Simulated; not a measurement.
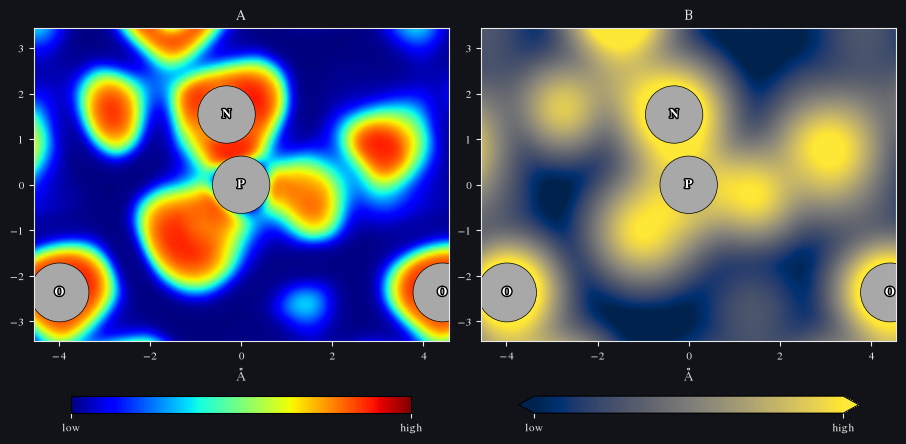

PNO: 2 fields on the (111) plane of the conventional cell, with unlabelled colour scales. Grey discs cover the atomic cores.

Space group I2₁2₁2₁; a cell that goes back to a database of computed crystals (as listed there, or changed since), not necessarily the ambient phase.

All numbers below come from DFT PBE, scalar-relativistic, plane waves, PAW.

Question: Which field does each panel show? The fields are: electron localisation function and valence pseudo-density.

Answer: Panel A: electron localisation function. Panel B: valence pseudo-density. From the grid: P–N (1.57 Å): the density is about 1.7 e/Å³ at the midpoint; the ELF peaks at about 0.85 between the atoms (a polar covalent bond).

Time and hardware: the PBE cell relaxation behind this (6 atoms in its input) took 60 s (wall time) on 4 threads of Arm Neoverse V1, with a peak memory of 0.51 GiB. The host was shared, so the time is rough. The program was a development build.
